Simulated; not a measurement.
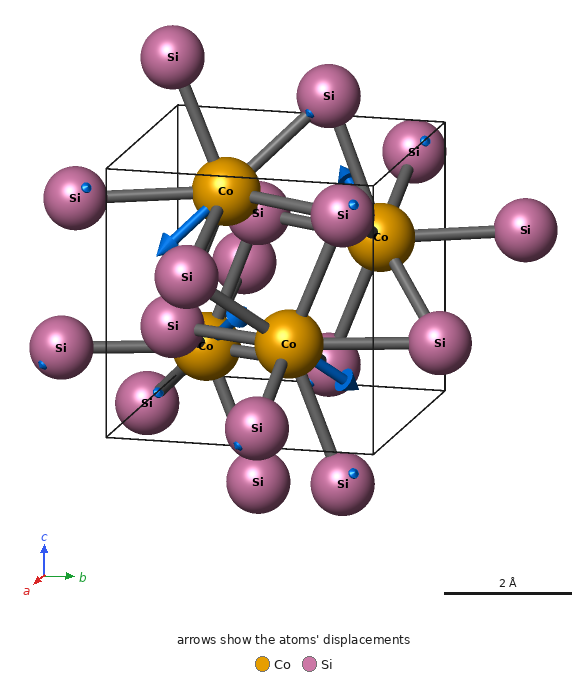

The lowest optical mode of a crystal of CoSi, space group P2₁3 (No. 198), at the zone centre. Displacements are drawn as blue arrows; their common scale and sign are arbitrary. The picture is a ball-and-stick view of the cell of the calculation, seen slightly off an axis.

The calculation used DFT PBEsol, scalar-relativistic, plane waves, PAW. Set-up: plane-wave cutoff 420 eV; k-point mesh 10 × 10 × 10; occupations gaussian; smearing width 0.15 eV; no spin polarisation.

Q: Is this crystal at a minimum with respect to the drawn distortion?

A: Yes: this softest mode has a real frequency, and so have all others here. That speaks for this wave vector alone: the rest of the zone isn't judged here. This is the A mode at 24.8 meV, the lowest optical level, Raman-active by symmetry. Atoms of one kind move against one another, with no net shift of any sublattice; it stretches short Co–Si bonds (2.30 Å).

Limits of the set-up: an element that often carries a moment was run without spin polarisation.

The PBEsol phonon run behind this took 7.4 min of wall time on 2 threads of Arm Neoverse V2, with a peak memory of 1.7 GiB. Launch command: `dft run input.yaml --threads 2 --pin off --max-ram 5120MiB --backend cpu --events-out ev --progress --plain --runs-dir out`. The host was shared, so the time is rough. The program was a development build.
